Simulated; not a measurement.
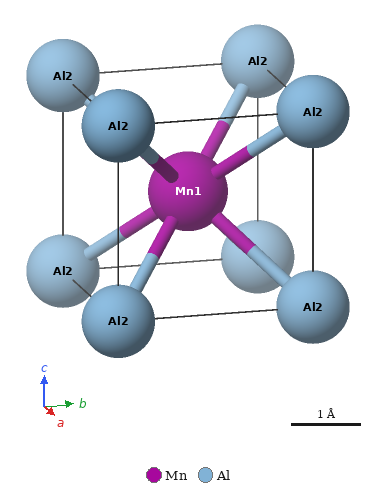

The input geometry (ball-and-stick view of the cell of the calculation, seen slightly off an axis; atoms are numbered from 1 in the order of the input). Near neighbours in the crystal (not all of them lie inside the picture): Mn has 8 Al at 2.55 Å; Al has 8 Mn at 2.55 Å.

Single-point calculation, with input and output: MnAl

System: MnAl (Pm-3m, 2 atoms in the cell).
Method: DFT PBE, scalar-relativistic, plane waves, PAW, spin-polarised.

The structure derives from a Materials Project entry. It belongs to a series of runs on one base structure; here: input drawn at random. Figures and captions count atoms from 1; the log counts them from 0 in places.

### Input
```yaml
crystal:
  lattice:
    - [2.947898, 0.0, 0.0]
    - [0.0, 2.947898, 0.0]
    - [0.0, 0.0, 2.947898]
  atoms:
    - { symbol: Mn, position: [0.5, 0.5, 0.5], spin: 1.91 }
    - { symbol: Al, position: [0.0, 0.0, 0.0] }
basis:
  ecutwfc: 420
kpoints:
  mp_grid: { grid: [6, 6, 6] }
hamiltonian:
  xc: pbe
scf:
  occupations: { method: gaussian, width: 0.1 }
  lower_state_search: "off"
output:
  forces: true
  stress: true
  eigenvalues: true
  populations: true
magnetization:
  spin_polarized: true
```

Hardware: 1 thread of an x86-64 CPU, shared host.

Launched with:
```bash
dft run input.yaml --threads 1 --pin off --max-ram 1331MiB --backend cpu --events-out ev --progress --plain --runs-dir out
```

### The program's output
```
Engine: dft, x86_64-unknown-linux-gnu
Pseudopotentials: kind: paw
Pseudopotential: Mn, paw, valence charge 15, recommended cutoff 420 eV (normal), Mn.paw
Pseudopotential: Al, paw, valence charge 3, recommended cutoff 420 eV (normal), Al.paw
Functional definition: PBE
  parameter kappa = 0.804
  parameter beta = 0.06672455060314922
  exchange = pbe_x(kappa = kappa, mu = beta*pi^2/3)
  correlation = pbe_c(beta = beta)
Crystal: 2 atoms, lattice volume = 25.618 Å³
Basis set: ecut = 420 eV, 485 PW (Γ), exchange–correlation on 40×40×40 points (8 copies of the dense FFT grid, shifted against one another)
Bands: 14, of which v1, the nominal top of the filled ones, is band 9 counted from 1 (8 counted from 0)
Symmetry: 48 space group operations
Space group: Pm-3m (ITA 221), of the structure as read, at distance tolerance 2.9e-5 Å
Magnetic group: BNS 221.92 (UNI 1594), of the structure as read, at distance tolerance 2.9e-5 Å
k-points: 20 of 216
Non-local potential: Mn, projectors of the file, l = 0: 3, l = 1: 2, l = 2: 3, l = 3: 1
Non-local potential: Al, projectors of the file, l = 0: 2, l = 1: 2, l = 2: 1
PAW form: soft (Blöchl's): semilocal exchange-correlation on the pseudo side does not see the compensation charge
PAW one-centre angular grid: Mn, 590 points (default); XC on 64 Gauss nodes
PAW one-centre angular grid: Al, 110 points (default); XC on 64 Gauss nodes
Initial density: superposition of atomic densities (chi_scale 0.1, normalization cell)
Starting moments: Σ|m| = 1.91 μB on 1 of 2 sites
Initial wavefunctions: pseudopotential atomic-orbital guess
Functional: x = pbe(κ = 0.804, μ = 0.2195149727645171), c = pbe(β = 0.06672455060314922)
iter 1 solved again at ethr=1.72e-3 eV; its pass at ethr=3.10e-3 eV (dr2=3.09e-1 eV) is discarded
SCF iter   1: F=—  HF=-4436.773339 eV  |F-HF|=—  |Δ(HF+E_count)|=         —  Δρ=2.60e-2 (↑2.60e-2 ↓1.55e-2)  dr2=3.09e-1  dr2_m=5.22e-2  M=1.794 μB ∫|m|=1.877 μB  β_m=1.00  ethr=1.72e-3  ⟨swp⟩=1.0  Hψ=3506  notcnv=0
preconditioner: auto → none  [metal: Δε(μ)=0.024 eV  Ē_g=7.472 eV  σ=0.100 eV  W_gap=0.13  n_scr=6 (ndim 8)  ℏωp=23.2 eV  f_vac=0.000  D(μ)=3.13/eV (n_scr^D=32)  sad-step TF]
SCF iter   2: F=—  HF=-4436.821773 eV  |F-HF|=—  |Δ(HF+E_count)|=   4.84e-2  Δρ=1.38e-2 (↑1.38e-2 ↓1.17e-2)  dr2=2.03e-1  dr2_m=3.37e-3  M=1.792 μB ∫|m|=1.931 μB  β_m=1.00  ethr=1.71e-3  ⟨swp⟩=2.2  Hψ=789  notcnv=0
SCF iter   3: F=—  HF=-4436.728200 eV  |F-HF|=—  |Δ(HF+E_count)|=   9.36e-2  Δρ=1.06e-2 (↑1.06e-2 ↓5.05e-3)  dr2=5.50e-2  dr2_m=2.23e-3  M=1.814 μB ∫|m|=1.973 μB  β_m=1.00  ethr=1.13e-3  ⟨swp⟩=2.3  Hψ=1034  notcnv=0  defer=2
SCF iter   4: F=—  HF=-4436.730551 eV  |F-HF|=—  |Δ(HF+E_count)|=   2.35e-3  Δρ=3.16e-3 (↑2.01e-3 ↓3.16e-3)  dr2=7.90e-4  dr2_m=4.94e-4  M=1.786 μB ∫|m|=1.954 μB  β_m=0.30  ethr=3.06e-4  ⟨swp⟩=2.1  Hψ=856  notcnv=0  defer=2
SCF iter   5: F=—  HF=-4436.738425 eV  |F-HF|=—  |Δ(HF+E_count)|=   7.87e-3  Δρ=3.18e-3 (↑3.18e-3 ↓2.32e-3)  dr2=1.92e-3  dr2_m=1.05e-3  M=1.774 μB ∫|m|=1.942 μB  β_m=0.30  ethr=4.39e-6  ⟨swp⟩=2.0  Hψ=1076  notcnv=0  defer=2
SCF iter   6: F=—  HF=-4436.743387 eV  |F-HF|=—  |Δ(HF+E_count)|=   4.96e-3  Δρ=2.10e-3 (↑2.10e-3 ↓1.63e-3)  dr2=6.59e-5  dr2_m=8.08e-4  M=1.770 μB ∫|m|=1.938 μB  β_m=0.30  ethr=4.39e-6  ⟨swp⟩=2.0  Hψ=1091  notcnv=0  defer=2
SCF iter   7: F=—  HF=-4436.746099 eV  |F-HF|=—  |Δ(HF+E_count)|=   2.71e-3  Δρ=2.10e-3 (↑2.10e-3 ↓1.67e-3)  dr2=1.24e-4  dr2_m=8.07e-4  M=1.765 μB ∫|m|=1.932 μB  β_m=0.30  ethr=3.66e-7  ⟨swp⟩=2.0  Hψ=903  notcnv=0  defer=2
SCF iter   8: F=—  HF=-4436.747778 eV  |F-HF|=—  |Δ(HF+E_count)|=   1.68e-3  Δρ=2.07e-3 (↑2.07e-3 ↓1.59e-3)  dr2=2.36e-4  dr2_m=7.24e-4  M=1.761 μB ∫|m|=1.927 μB  β_m=0.30  ethr=3.66e-7  ⟨swp⟩=3.0  Hψ=946  notcnv=0  defer=3
SCF iter   9: F=—  HF=-4436.748775 eV  |F-HF|=—  |Δ(HF+E_count)|=   9.97e-4  Δρ=1.64e-3 (↑1.58e-3 ↓1.64e-3)  dr2=5.74e-5  dr2_m=5.74e-4  M=1.758 μB ∫|m|=1.924 μB  β_m=0.30  ethr=3.66e-7  ⟨swp⟩=2.8  Hψ=869  notcnv=0  defer=3
SCF iter  10: F=—  HF=-4436.749433 eV  |F-HF|=—  |Δ(HF+E_count)|=   6.58e-4  Δρ=1.50e-3 (↑1.50e-3 ↓1.46e-3)  dr2=1.15e-4  dr2_m=4.63e-4  M=1.756 μB ∫|m|=1.921 μB  β_m=0.30  ethr=3.19e-7  ⟨swp⟩=2.2  Hψ=768  notcnv=0  defer=3
SCF iter  11: F=—  HF=-4436.749867 eV  |F-HF|=—  |Δ(HF+E_count)|=   4.34e-4  Δρ=1.39e-3 (↑1.39e-3 ↓1.31e-3)  dr2=1.67e-4  dr2_m=3.57e-4  M=1.755 μB ∫|m|=1.919 μB  β_m=0.30  ethr=3.19e-7  ⟨swp⟩=1.7  Hψ=635  notcnv=0  defer=3
SCF iter  12: F=—  HF=-4436.750149 eV  |F-HF|=—  |Δ(HF+E_count)|=   2.83e-4  Δρ=1.23e-3 (↑1.21e-3 ↓1.23e-3)  dr2=1.76e-4  dr2_m=2.66e-4  M=1.754 μB ∫|m|=1.917 μB  β_m=0.30  ethr=3.19e-7  ⟨swp⟩=1.3  Hψ=576  notcnv=0  defer=3
SCF iter  13: F=—  HF=-4436.750337 eV  |F-HF|=—  |Δ(HF+E_count)|=   1.88e-4  Δρ=1.27e-3 (↑9.97e-4 ↓1.27e-3)  dr2=1.80e-4  dr2_m=1.91e-4  M=1.753 μB ∫|m|=1.915 μB  β_m=0.30  ethr=3.19e-7  ⟨swp⟩=1.2  Hψ=577  notcnv=0  defer=3
Mixer restart at iter 13: flushing history
spin-set hold released at iteration 13 (site moments contracting): the magnetisation degrees of freedom join the quasi-Newton model from the next iteration; the mixer history was flushed
SCF iter  14: F=—  HF=-4436.750467 eV  |F-HF|=—  |Δ(HF+E_count)|=   1.29e-4  Δρ=1.25e-3 (↑2.70e-4 ↓1.25e-3)  dr2=1.14e-4  dr2_m=1.18e-4  M=1.753 μB ∫|m|=1.914 μB  β_m=0.48  ethr=3.19e-7  ⟨swp⟩=2.5  Hψ=883  notcnv=0  defer=3
SCF iter  15: F=—  HF=-4436.750633 eV  |F-HF|=—  |Δ(HF+E_count)|=   1.66e-4  Δρ=9.99e-4 (↑9.99e-4 ↓7.48e-4)  dr2=2.85e-4  dr2_m=9.32e-5  M=1.752 μB ∫|m|=1.912 μB  β_m=0.28  ethr=3.19e-7  ⟨swp⟩=2.0  Hψ=886  notcnv=0  defer=3
SCF iter  16: F=—  HF=-4436.750710 eV  |F-HF|=—  |Δ(HF+E_count)|=   7.65e-5  Δρ=4.92e-4 (↑2.45e-4 ↓4.92e-4)  dr2=5.85e-6  dr2_m=2.88e-5  M=1.752 μB ∫|m|=1.911 μB  β_m=0.66  ethr=3.19e-7  ⟨swp⟩=2.5  Hψ=894  notcnv=0  defer=3
SCF iter  17: F=—  HF=-4436.750775 eV  |F-HF|=—  |Δ(HF+E_count)|=   6.56e-5  Δρ=2.27e-5 (↑2.27e-5 ↓1.48e-5)  dr2=1.62e-7  dr2_m=5.52e-8  M=1.751 μB ∫|m|=1.908 μB  β_m=0.78  ethr=3.25e-8  ⟨swp⟩=2.0  Hψ=917  notcnv=0  defer=3
SCF iter  18: F=-4436.750775 eV  HF=-4436.750775 eV  |F-HF|=4.53e-9  |Δ(HF+E_count)|=   9.78e-8  Δρ=4.58e-6 (↑3.56e-6 ↓4.58e-6)  dr2=1.98e-9  dr2_m=2.74e-9  M=1.751 μB ∫|m|=1.908 μB  ethr=5.56e-10  ⟨swp⟩=5.0  Hψ=2298  notcnv=0
SCF 1 converged in 18 iterations: F = -4436.750775 eV  dr2 = 1.98e-9
  greatest PAW one-centre occupation: 1.000 electrons in one spin orbital (limit 2), on the Mn atom at site 0 (counted from 0), in its partial waves of l = 1
```

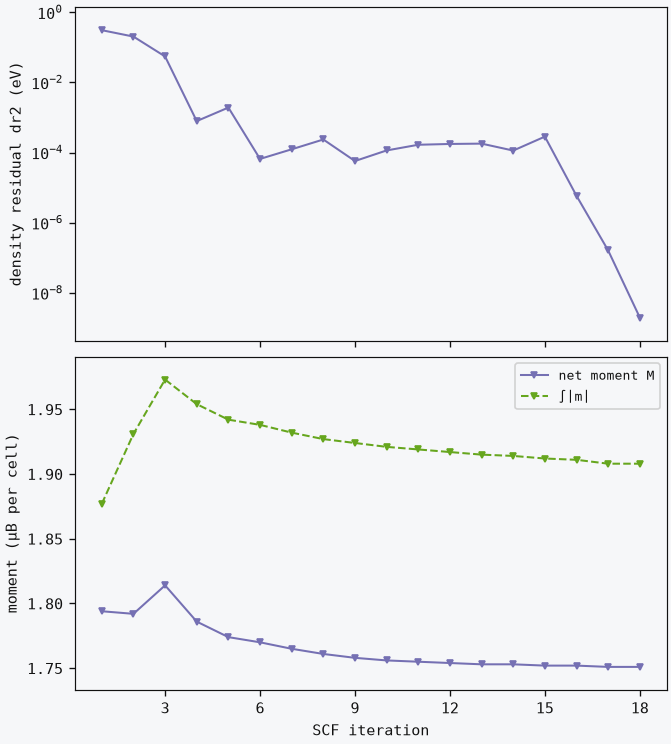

Convergence of the self-consistent field: density residual dr2 and magnetic moment against the SCF iteration. The residual falls unevenly and jumps up by a factor of two or more 3 times on the way down. The net moment stays at 1.8 μB per cell.

```
SCF converged after 18 iterations
Magnetization: 1.7513 μB (9.8757 up, 8.1243 down)
Absolute magnetization: 1.9086 μB (∫|ρ↑−ρ↓|, with the PAW one-centre terms)
Spin contamination: 0.0327 ħ² per cell (⟨S²⟩ above its minimum at these occupations)
Per-site moments (μB) at R_I (Å): [(1.7362099553586257, 1.0530937542532024), (-0.04366898374818881, 1.0530937542532024)]
Free energy (F): -4436.750775 eV
Harris-Foulkes:  -4436.750775 eV  (|F-HF|=4.53e-9)
Internal energy: -4436.735222 eV  (E = F + TS)
E sigma→0 (E₀):  -4436.742998 eV
Entropy (-TS):   -0.015554 eV (-7.777 meV/atom)
Fermi energy:    13.614321 eV
--- Per-component energies (eV) ---
  E_band       = -229.690309
  E_kinetic    = 333.272618
  E_local      = -2266.961010  (includes V_loc(G=0)·N_el)
  E_nonlocal   = 251.735652
  E_hartree    = 966.615675
  E_xc         = -155.254413
  E_vxc        = -176.907765  (∫ρ·V_xc dr)
  E_paw        = -1768.319377  (= ΣΔE_a)
  E_vpaw       = -304.058664  (= ΣTr[D̂ρ^β])
  E_aug_tail   = -0.000013  (compensation charges beyond the density's cutoff)
  E_ewald      = -1797.824355
  E_smearing   = -0.015554  (= −TS)
  E_closure    = 0.000000  (closes the sum)
  Σ components = -4436.750775   (vs F -4436.750775, Δ=0.00e0)
--- Forces (eV/Å), atoms counted from 1 ---
  atom   1  Mn     0.00000000    -0.00000000    -0.00000000
  atom   2  Al    -0.00000000    -0.00000000    -0.00000000
  max |Σ_I F_I| component: 4.42e-29 eV/Å
--- Stress (GPa, compression-positive) ---
       -1.135466       0.000000       0.000000
        0.000000      -1.135466       0.000000
        0.000000       0.000000      -1.135466
  P = ⅓ Tr σ = -1.1355 GPa (-11.355 kbar)
--- Band table (eV; the first three rows and the last of 40) ---
  k-point 0 ↑: bands = ["-66.2897", "-35.0240", "-35.0240", "-35.0240", "3.1217", "10.7375", "10.7375", "12.6502", "12.6502", "12.6502", "19.0133", "19.0133", "19.0133", "22.3006"]
  k-point 1 ↑: bands = ["-66.2882", "-35.0421", "-35.0225", "-35.0225", "3.6175", "10.6357", "10.8812", "12.3690", "12.3690", "12.6806", "16.5511", "19.7197", "19.7197", "22.1214"]
  k-point 2 ↑: bands = ["-66.2854", "-35.0783", "-35.0195", "-35.0195", "5.0473", "9.5406", "11.1908", "11.8935", "11.8935", "12.7422", "14.5363", "21.4969", "21.4969", "21.6967"]
  k-point 19 ↓: bands = ["-64.3970", "-33.2451", "-33.2451", "-33.2451", "10.4171", "10.4171", "10.4171", "15.0214", "15.0214", "16.3194", "16.3194", "16.3194", "16.4703", "19.9097"]
--- Löwdin populations: 2 sites ---
  site symbol       q [e]    m [muB]
     0     Mn     14.5822     1.8742
     1     Al      3.2672    -0.1300
  spilling = 0.008366 (of n_electrons = 18.000000)
```

### File populations.tsv
```
# site	symbol	l	j	q_up	q_dn
# orbitals = lowdin
# n_electrons = 18.000000
# spilling = 0.008366
0	Mn	0_3S	-	0.996952	0.997159
0	Mn	0_4S	-	0.225751	0.220423
0	Mn	1_3P	-	2.994646	2.994265
0	Mn	2_3D	-	4.010879	2.142139
1	Al	0_3S	-	0.433396	0.476548
1	Al	1_3P	-	1.135184	1.222072
```

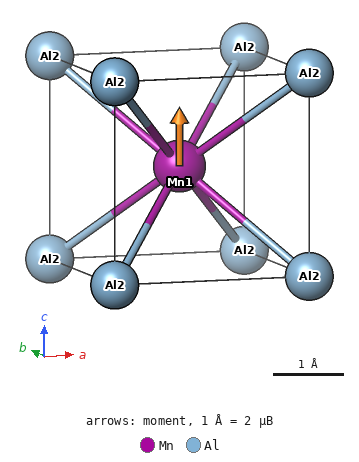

Magnetic moments of the sites as orange arrows (ball-and-stick view of the cell of the calculation, seen slightly off an axis; atoms are numbered from 1 in the order of the input); small moments hardly show. The run is collinear, so the axis drawn is arbitrary. Site moments: Mn1 (1.74 μB). They are counted near the atoms and needn't add up to the moment of the cell.

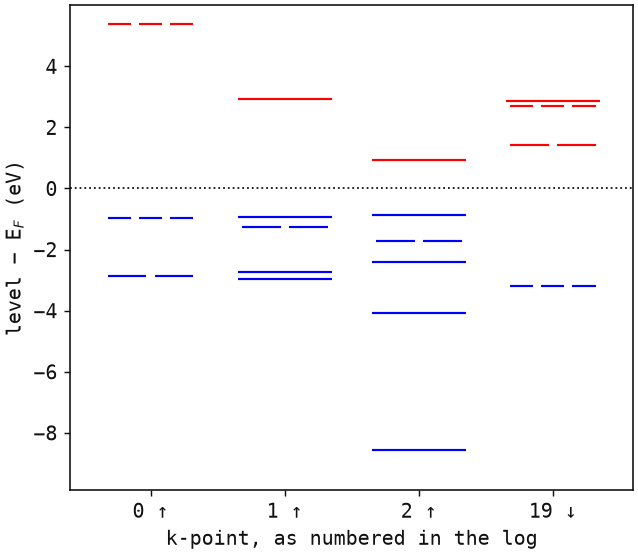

Kohn–Sham levels near the Fermi level (dotted) at the few k-points that the log prints; levels within 0.02 eV of each other stand side by side. The system is metallic on the full mesh.

### Summary

- outcome: converged
- space group (tolerance 0.01 Å): Pm-3m (221)
- electrons treated: 18
- free energy: −4436.7508 eV
- Fermi energy: 13.614 eV
- gap on the k-point mesh: none (metallic)
- net moment of the cell: 1.75 μB
- integrated absolute moment: 1.91 μB
- pressure: −1.14 GPa
- largest force (length of the vector): under 0.001 eV/Å
- wall time: 6.6 s
- peak memory: 0.29 GiB
